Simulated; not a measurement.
Consider CaF2.

The calculation's input:

```
crystal:
  lattice:
    - [5.8681408837, 0.0, 0.0]
    - [0.0, 3.5263221539, 0.0]
    - [0.0, 0.0, 7.2500869144]
  atoms:
    - { symbol: Ca, position: [0.2499555958, 0.25, 0.8887264917] }
    - { symbol: Ca, position: [0.7500444042, 0.75, 0.1112735083] }
    - { symbol: Ca, position: [0.7499555958, 0.25, 0.6112735083] }
    - { symbol: Ca, position: [0.2500444042, 0.75, 0.3887264917] }
    - { symbol: F, position: [0.4806832557, 0.25, 0.1634620732] }
    - { symbol: F, position: [0.5193167443, 0.75, 0.8365379268] }
    - { symbol: F, position: [0.9806832557, 0.25, 0.3365379268] }
    - { symbol: F, position: [0.0193167443, 0.75, 0.6634620732] }
    - { symbol: F, position: [0.6431916497, 0.75, 0.4248651098] }
    - { symbol: F, position: [0.3568083503, 0.25, 0.5751348902] }
    - { symbol: F, position: [0.1431916497, 0.75, 0.0751348902] }
    - { symbol: F, position: [0.8568083503, 0.25, 0.9248651098] }
basis:
  ecutwfc: 500
kpoints:
  mp_grid: { grid: [4, 6, 4] }
hamiltonian:
  xc: r2scan
scf:
  occupations: { method: gaussian, width: 0.02 }
output:
  forces: true
  stress: true
  eigenvalues: true
  write_density: true
  write_potential: true
  elf: true
  volumetric_format: npy
relax:
  adjacent_minimum: "off"
  f_tol: 0.008
  max_steps: 40
  cell: { stress_tol: 0.015, fix: [c, angles] }
```

Command:

```sh
dft run input.yaml --threads 2 --pin off --max-ram 5120MiB --backend cpu --events-out ev --progress --plain --runs-dir out
```

Below, planes, directions and counts refer to the conventional cell (a = 5.86 Å, b = 3.53 Å, c = 7.25 Å, α = 90.00°, β = 90.00°, γ = 90.00°).

The fields are those of the run's last geometry, not of the input's.

Space group Pnma; a structure from a database of computed crystals, not necessarily the ambient phase; changed on purpose from its base cell (uniaxial strain along c, a, b and atoms relaxed: +4.0 %).

Theory: DFT r2SCAN, scalar-relativistic, plane waves, PAW.

What will maps of the valence pseudo-density and electron localisation function show?

Answer. Ca–F (2.32 Å): ρ is about 0.24 e/Å³ halfway; the ELF peaks at about 0.85 in the valence shell of F, 0.6 Å from its nucleus, and drops to about 0.05 between the two atoms: a largely ionic contact.

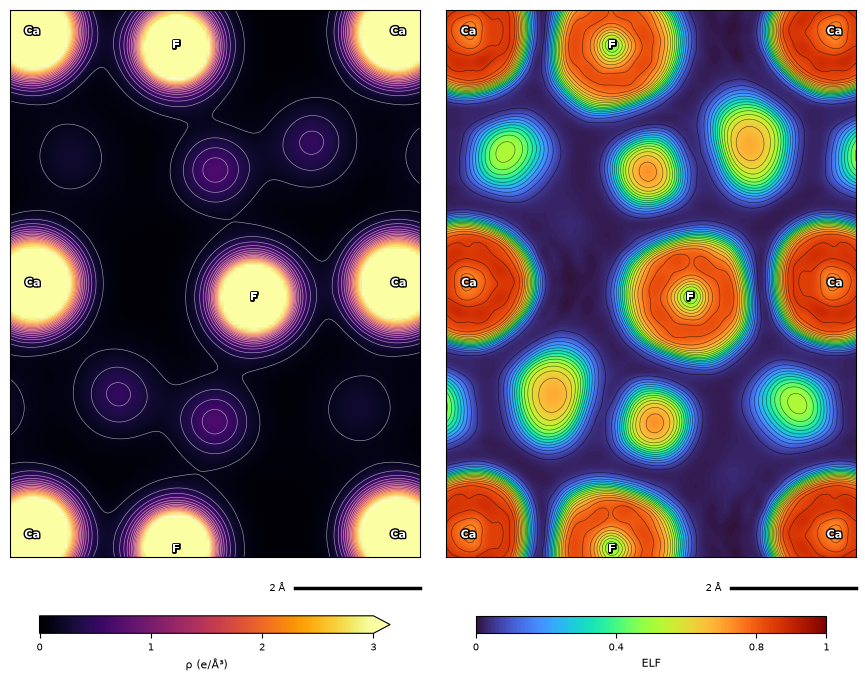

Computed valence pseudo-density and electron localisation function on the (011̄) plane of the conventional cell, in this order. Atoms just off the plane (Ca, 0.9 Å away and F, 0.9 Å away) can leave unmarked features too.

Core electrons are frozen (PAW), and the valence fields are smoothed inside the atomic spheres.

Timing: the r2SCAN cell relaxation behind this (12 atoms in its input) needed 67 s of wall time on 2 threads of Intel Xeon 6975P-C (Granite Rapids), with a peak memory of 0.88 GiB. The host was shared, and the program was a development build.
